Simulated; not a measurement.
System: MgS, space group P6_3mc (No. 186).

Starting cell:
```xyz
4
Lattice="4.0263 0.0000 0.0000 -2.0132 3.4869 0.0000 0.0000 0.0000 6.4229" Properties=species:S:1:pos:R:3 pbc="T T T"
Mg    2.0132    1.1623    3.1894
Mg    0.0000    2.3246    6.4008
S     0.0000    2.3246    2.4306
S     2.0132    1.1623    5.6421
```

Calculation: Born effective charges by linear response at the zone centre, in units of the proton charge, Cartesian axes of the given cell; DFT, PBEsol, plane waves, PAW. Level: PBEsol, no spin polarisation.

periodic directions 3; potentials PAW; wave cutoff 420 eV; k mesh 6×6×4.

What does the calculation give for the mean Born effective charge of each atom? The cases: Mg 1; Mg 2; S 1; S 2.

All are equal in size, 1.90 e, and the charges add up to 0.00 e. The diagonal components of each atom differ by at most 0.08 e. The Born charge xx, in e, is 1.875 for Mg 1, 1.875 for Mg 2, −1.875 for S 1 and −1.875 for S 2. The Born charge zz, in e, is 1.955 for Mg 1, 1.955 for Mg 2, −1.955 for S 1 and −1.955 for S 2.

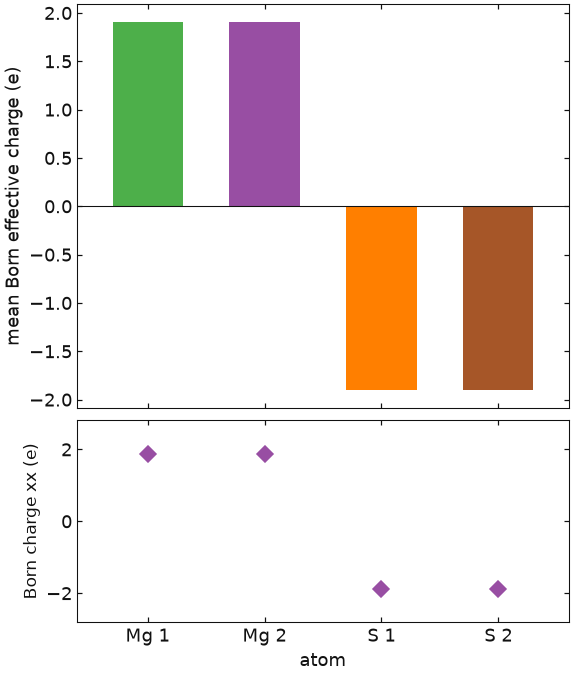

Note: response not fully shown to be converged on the k mesh.

Cost: the PBEsol phonon run behind this needed 56 s on 2 threads of Arm Neoverse V1, with a peak memory of 0.66 GiB. Launch command: `dft run input.yaml --threads 2 --pin off --max-ram 2211MiB --backend cpu --events-out ev --progress --plain --runs-dir out`. The host was shared, so the time is rough. The program was a development build.
